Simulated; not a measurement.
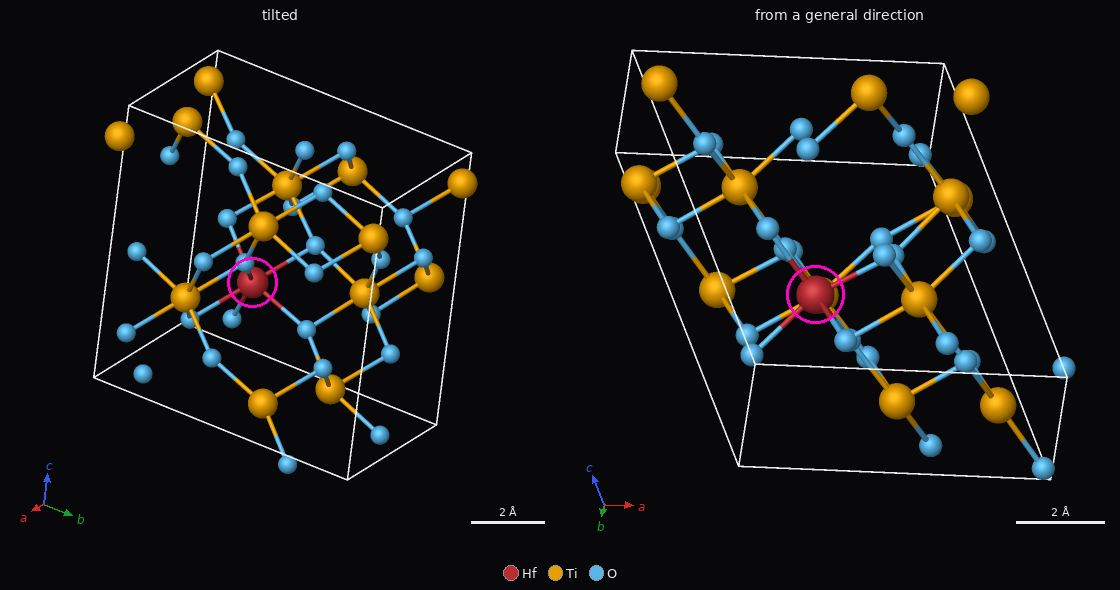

Structure drawing (ball-and-stick), viewed slightly off an axis and from a general direction. The wireframe shows the supercell. The host is TiO2, in a cell of 30 sites, and the cell is neutral. A ring marks the defect's site.

Question: How does this supercell depart from the perfect host?

Answer: Hafnium on a titanium site (a substitutional impurity). It is bonded to six O at about 2.0 to 2.1 Å. Some metal-metal contacts may not be counted.

The atoms were relaxed in the host's cell with DFT PBE, scalar-relativistic, plane waves, PAW.

The PBE relaxation behind this (30 atoms in its input) took 40 s of wall time on 8 threads of Arm Neoverse V1, with a peak memory of 1.2 GiB. The machine was shared with other jobs. The program was a development build.
